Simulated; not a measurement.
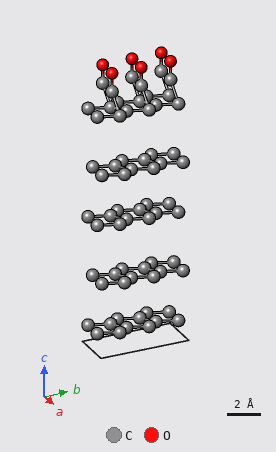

Starting structure of a slab of composition C11O (cut from the Fmmm phase). Style: ball-and-stick. Shown: the 2 × 3 repeat of the cell, outlined in the plane, without the vacuum, slightly off an axis.

Case: CO put at a bridge C-C site. The slab is the (0 0 1) face of C with CO on it. 4 atoms are held fixed.

Theory: DFT PBE+D3(BJ), scalar-relativistic, plane waves, PAW.

Input file:
```yaml
crystal:
  lattice:
    - [2.4655379961, 0.0, 0.0]
    - [-1.2327689981, 2.1341461166, 0.0]
    - [0.0, 0.0, 33.7479673684]
  atoms:
    - { symbol: C, position: [0.0833101797, 0.1666203594, 0.2518670208] }
    - { symbol: C, position: [0.4166898203, 0.8333796406, 0.2518670208] }
    - { symbol: C, position: [0.5833101797, 0.1666203594, 0.3525999904] }
    - { symbol: C, position: [0.9166898203, 0.8333796406, 0.3525999904] }
    - { symbol: C, position: [0.0833101797, 0.1666203594, 0.4533305226] }
    - { symbol: C, position: [0.4166898203, 0.8333796406, 0.4533305226] }
    - { symbol: C, position: [0.5833101797, 0.1666203594, 0.5540634922] }
    - { symbol: C, position: [0.9166898203, 0.8333796406, 0.5540634922] }
    - { symbol: C, position: [0.0833101797, 0.1666203594, 0.6547940244] }
    - { symbol: C, position: [0.4166898203, 0.8333796406, 0.6547940244] }
    - { symbol: C, position: [0.0833101797, 0.6666203594, 0.6962780043] }
    - { symbol: O, position: [0.0833101797, 0.6666203594, 0.7303541307] }
basis:
  ecutwfc: 420
kpoints:
  mp_grid: { grid: [12, 12, 1] }
hamiltonian:
  xc: pbe
  dispersion: d3bj
scf:
  occupations: { method: gaussian, width: 0.1 }
output:
  forces: true
  eigenvalues: true
  write_density: true
  write_potential: true
  elf: true
  volumetric_format: npy
relax:
  adjacent_minimum: "off"
  f_tol: 0.03
  max_steps: 70
  constraints: [{ sites: [0, 1, 2, 3] }]
efield:
  axis: 3
  dipole_correction: true
  ramp_width: 0.04
```

Run as
```bash
dft run input.yaml --threads 1 --pin off --max-ram 2560MiB --backend cpu --events-out ev --progress --plain --runs-dir out
```

> Where does the constrained relaxation end?

The largest moves, 1.77 Å, are those of C11 and O12. C11 goes at 18° to the normal (+c side). Largest moves by element: C 1.77 Å, O 1.76 Å. The cell stays as it was. Some distances before and after: C10–C11 1.571 → 3.465 Å, C9–C11 1.865 → 3.465 Å, C11–O12 1.150 → 1.134 Å. Near contacts open: C10–C11 (1.57 → 3.46 Å). The energy falls by 3.931 eV per cell of the calculation in 23 accepted moves (26 points after the start). The largest force component goes from 3 to 0.0073 eV/Å. The line search rejected the trial step at point 23 of the run, counted from 0. 2 steps only repeated the SCF at the same geometry. The forces were under the threshold at step 15 (counted from 0), but the run went on from there. The run took 11 min on 1 thread of AMD EPYC 9R45 96-Core Processor (Zen 5) (shared host), peak memory 0.71 GiB.

History of the run:

| step | E − E(0), meV/atom | largest force component, eV/Å | note |
| --- | --- | --- | --- |
| 0 | 0.00 | 3.0466 |  |
| 1 | -54.50 | 4.7867 |  |
| 2 | -142.82 | 6.6814 |  |
| 3 | -215.86 | 5.1447 |  |
| 4 | -266.64 | 3.3874 |  |
| 5 | -302.02 | 0.9601 |  |
| 6 | -315.16 | 0.4519 |  |
| 7 | -321.57 | 0.2367 |  |
| 8 | -324.88 | 0.1697 |  |
| 9 | -326.22 | 0.0345 |  |
| 10 | -326.56 | 0.1040 |  |
| 11 | -326.77 | 0.0777 |  |
| 12 | -327.01 | 0.0458 |  |
| 13 | -327.17 | 0.0522 |  |
| 14 | -327.29 | 0.0468 |  |
| 15 | -327.35 | 0.0126 |  |
| 16 | -327.35 | 0.0126 | same geometry, SCF repeated |
| 17 | -327.41 | 0.0304 |  |
| 18 | -327.47 | 0.0420 |  |
| 19 | -327.49 | 0.0192 |  |
| 20 | -327.49 | 0.0192 | same geometry, SCF repeated |
| 21 | -327.51 | 0.0190 |  |
| 22 | -327.55 | 0.0887 |  |
| 23 | -327.47 | 0.1010 | rejected |
| 24 | -327.59 | 0.0378 |  |
| 25 | -327.59 | 0.0323 |  |
| 26 | -327.61 | 0.0073 |  |

After the run, drawn alike:

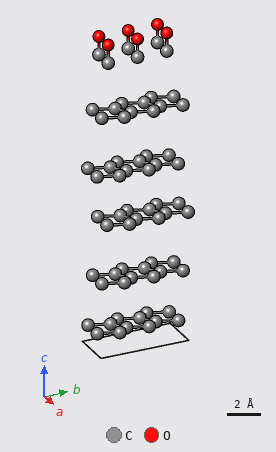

Limits of the set-up: the periodic images lie only 2.5 Å apart, so the values are limited by the cell's size.
